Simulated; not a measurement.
System: LiHF2.

Space group R-3m; the calculation finds a residual pressure of about 5 GPa at this fixed cell. The cell comes from a database of computed structures, not from a measurement.

```
CELL_PARAMETERS angstrom
2.93397 0.00000 0.00000
-1.46698 2.54089 0.00000
0.00000 0.00000 13.10007
ATOMIC_POSITIONS crystal
Li 0.00000 0.00000 0.00000
Li 0.66667 0.33333 0.33333
Li 0.33333 0.66667 0.66667
H 0.33333 0.66667 0.16667
H 0.00000 0.00000 0.50000
H 0.66667 0.33333 0.83333
F 0.33333 0.66667 0.07997
F 0.00000 0.00000 0.41330
F 0.66667 0.33333 0.74664
F 0.33333 0.66667 0.25336
F 0.00000 0.00000 0.58670
F 0.66667 0.33333 0.92003
```

The calculation used an electronic-structure code, DFT PBE, scalar-relativistic, plane waves, PAW.

Question: Which states lie at the band edges, or at the Fermi level if it is a metal?

Answer: It is gapped, with a Kohn–Sham gap of 8.5 eV on the k-point mesh.
The top of the valence band: F 2p (over 95 %) by Löwdin projection on a minimal orbital set; in space F over 95 %, Li little and H little.
The bottom of the conduction band: Li 2s (55 %), F 2s (25 %) and H 1s (15 %) by Löwdin projection on a minimal orbital set; in space F about 95 %, Li little and H little. The two measures disagree here: the projection uses a minimal set of atomic orbitals, while the spatial cells share out diffuse density by volume.

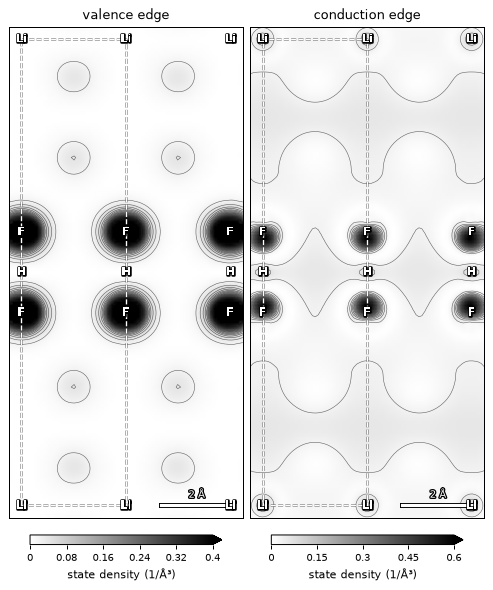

Computed densities of these states (windows −0.6 to 0.0 eV and +8.4 to +9.1 eV about the valence-band maximum) on the (100) plane of the conventional cell.

Core electrons are frozen (PAW), so the fields are smoothed inside the atomic spheres.

Run time: 2.5 s on 1 thread of Intel(R) Xeon(R) 6975P-C (Granite Rapids), with other jobs on the host, peak memory 0.42 GiB.
